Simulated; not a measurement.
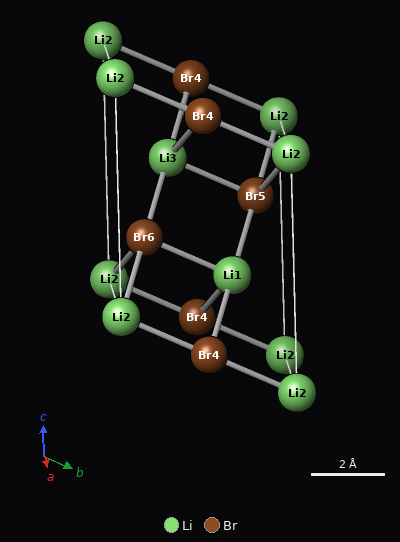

*The input geometry (ball-and-stick view of the cell of the calculation, seen at an oblique angle; atoms are numbered from 1 in the order of the input).*

Near neighbours in the crystal (not all of them lie inside the picture): Li has 6 Br at 2.71 Å; Br has 6 Li at 2.71 Å.

**Single-point calculation, with input and output: LiBr**

System: LiBr (Fm-3m, 6 atoms in the cell).
Method: DFT, PBEsol, plane waves, PAW, spin-orbit coupling.

The structure derives from a Materials Project entry. The run did not end well. Figures and captions count atoms from 1; the log counts them from 0 in places.

**Input**
```yaml
crystal:
  lattice:
    - [-2.7059923315, -2.7059923315, 0.0]
    - [0.0, 0.0, 5.411984663]
    - [-2.7059923315, 5.411984663, -2.7059923315]
  atoms:
    - { symbol: Li, position: [0.6666666667, 0.6666666667, 0.3333333333] }
    - { symbol: Li, position: [1.0, 0.0, 0.0] }
    - { symbol: Li, position: [0.3333333333, 0.3333333333, 0.6666666667] }
    - { symbol: Br, position: [0.0, 0.5, 1.0] }
    - { symbol: Br, position: [0.3333333333, 0.8333333333, 0.6666666667] }
    - { symbol: Br, position: [0.6666666667, 0.1666666667, 0.3333333333] }
kpoints:
  mp_grid: { grid: [6, 6, 6] }
hamiltonian:
  xc: pbesol
  pseudopotentials: { kind: paw, source: dft }
scf:
  occupations: { method: gaussian, width: 0.02 }
output:
  forces: true
  eigenvalues: true
  stress: true
magnetization:
  noncollinear: true
  spin_orbit: true
```

Hardware: 1 thread of Arm Neoverse V1, 24 GiB of memory available, shared host.

Command:
```bash
dft run input.yaml --threads 1 --pin off --max-ram 2560MiB --backend cpu --events-out ev --progress --plain --runs-dir out
```

**Log**
```
Engine: dft, aarch64-unknown-linux-gnu
Pseudopotentials: kind: paw_fr
Pseudopotential: Li, paw, valence charge 3, recommended cutoff 780 eV (normal), Li.paw
Pseudopotential: Br, paw, valence charge 17, recommended cutoff 680 eV (normal), Br.paw
Functional definition: PBEsol
  exchange = pbesol_x
  correlation = pbesol_c
non-collinear run that drives no moment, with spin-orbit: no starting moment large enough to seed its density (crystal.atoms[].spin), no starting occupations that ask for one, no magnetisation constraint and no magnetic field, so the semilocal B_xc is pinned to zero
Crystal: 6 atoms, lattice volume = 118.886 Å³
Basis set: ecut = 780 eV, 5843 PW (Γ), exchange–correlation on 72×100×128 points (8 copies of the dense FFT grid, shifted against one another)
Bands: 72, of which v1, the nominal top of the filled ones, is band 60 counted from 1 (59 counted from 0)
Symmetry: 24 space group operations + 24 with time reversal
Magnetic group: BNS 225.117 (UNI 1619), of the structure as read, at distance tolerance 4.9e-5 Å
k-points: 46 of 216
Projection manifold: j_resolved (fully-relativistic pseudo-atomic orbitals)
Non-local potential: Li, projectors of the file, resolved by j, l = 0: 2, l = 1: 2, l = 2: 4
Non-local potential: Br, projectors of the file, resolved by j, l = 0: 2, l = 1: 4, l = 2: 6, l = 3: 2
PAW form: soft (Blöchl's): semilocal exchange-correlation on the pseudo side does not see the compensation charge
PAW frozen core: Br, regenerated for the run's functional, and the local potential with it (the file was generated under x = pbe(κ = 0.804, μ = 0.2195149727645171), c = pbe(β = 0.06672455060314922))
PAW one-centre angular grid: Li, 110 points (default); XC on 64 Gauss nodes
PAW one-centre angular grid: Br, 590 points (default); XC on 64 Gauss nodes
Initial density: superposition of atomic densities (chi_scale 0.1, normalization cell, long waves kept (reshape's long-wave potential 0.00 eV rms))
Initial wavefunctions: pseudopotential atomic-orbital guess
Functional: x = pbesol(κ = 0.804, μ = 0.12345679012345678), c = pbesol(β = 0.046)
SCF iter   1: F=—  HF=-18889.969009 eV  |F-HF|=—  |Δ(HF+E_count)|=         —  Δρ=3.43e-2  dr2=6.20e-1  dr2_m=0.00e0 (ungated)  ethr=3.10e-3  |M|=0.00e0 ∫|m|=0.00e0 μB  |m|>n=0.0e0 m-floor=0.0e0 τ_xc=0.0e0  β_m=0.30  ⟨swp⟩=9.3  Hψ=8282  notcnv=0  defer=10
preconditioner: auto → Resta (q_TF=auto, 2.434 Å⁻¹)  ε∞=3.1  [insulator: Δε(μ)=4.479 eV  Ē_g=11.595 eV  σ=0.020 eV  W_gap=1.00  n_scr=34 (ndim 8)  ℏωp=16.7 eV  f_vac=0.000  D(μ)=0.00/eV (n_scr^D=0)  ε∞_Penn≈3.1]
spin=Noncollinear: Resta preconditioning applied to the charge; magnetization (m_x, m_y, m_z) channels mix plain (no charge-response kernel on spin).
SCF iter   2: F=—  HF=-18889.817226 eV  |F-HF|=—  |Δ(HF+E_count)|=   1.52e-1  Δρ=2.35e-2  dr2=3.32e-1  dr2_m=0.00e0 (ungated)  ethr=1.03e-3  |M|=0.00e0 ∫|m|=0.00e0 μB  |m|>n=0.0e0 m-floor=0.0e0 τ_xc=0.0e0  β_m=0.65  ⟨swp⟩=1.9  Hψ=2042  notcnv=0  defer=234
Error: SIGTERM received: cancelled by the caller after 2 completed SCF iterations
```

**Outcome**

```tsv
quantity	value
outcome	stopped at the time limit
space group (tolerance 0.01 Å)	Fm-3m (225)
wall time	49 s
peak memory	1.5 GiB
```

**Diagnosis**

Settings chosen away from the usual ones: hamiltonian.pseudopotentials set to {"kind": "paw_fr"}; magnetization set to {"noncollinear": true, "spin_orbit": true}; hamiltonian.pseudopotentials set to {"kind": "paw", "source": "dft"} (from {"kind": "paw_fr"}); basis.ecutwfc removed. The run was cut off by its time limit, so the output is incomplete.
